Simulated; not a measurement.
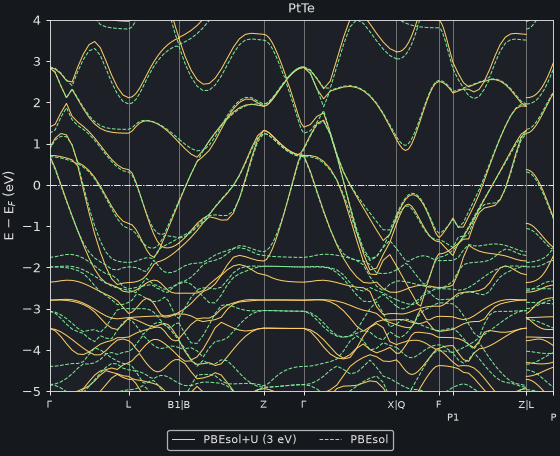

Band structures of PtTe, space group R-3m, 4 atoms in the primitive cell (a = 3.963 Å, c = 19.983 Å (hexagonal axes)), by two methods on the same cell. Each is counted from its own Fermi level.

### What changes from one method to the other?

Both give a metal. Levels within 1 eV of the Fermi level in either run differ by 0.05 eV on average and by 0.21 eV at most (between Γ and X). Filled levels 1 to 5 eV under it lie 0.47 eV deeper on average in PBEsol+U (3 eV) than in PBEsol.

Settings. PBEsol+U (3 eV): Pt d U = 3 eV, built-in PAW, no spin polarisation, no spin-orbit coupling, 8×8×8 k mesh, 420 eV cutoff, Fermi-Dirac smearing of 0.05 eV. PBEsol: built-in PAW, no spin polarisation, no spin-orbit coupling, 8×8×8 k mesh, 420 eV cutoff, Fermi-Dirac smearing of 0.05 eV.

In reduced coordinates of the cell that was run, L is (0.5, 0, 0), B1 is (0.5, 0.186, −0.186), B is (0.814, 0.5, 0.186), Z is (0.5, 0.5, 0.5), X is (0.343, 0, −0.343), Q is (0.657, 0.343, 0), F is (0.5, 0.5, 0), P1 is (0.657, 0.657, 0.186) and P is (0.814, 0.343, 0.343). Spin-orbit coupling is left out, which matters for Pt and Te. The PAW data sets were made with another functional.

Wall-clock times with 4 atoms in the input: PBEsol+U band structure, 14 s on 2 threads of AMD EPYC 7R43 (Zen 3); PBEsol band structure, 24 s on one thread of Intel Xeon at 2.3 GHz. This isn't a like-for-like benchmark. The hosts were shared, so the times are rough. The program was a development build.
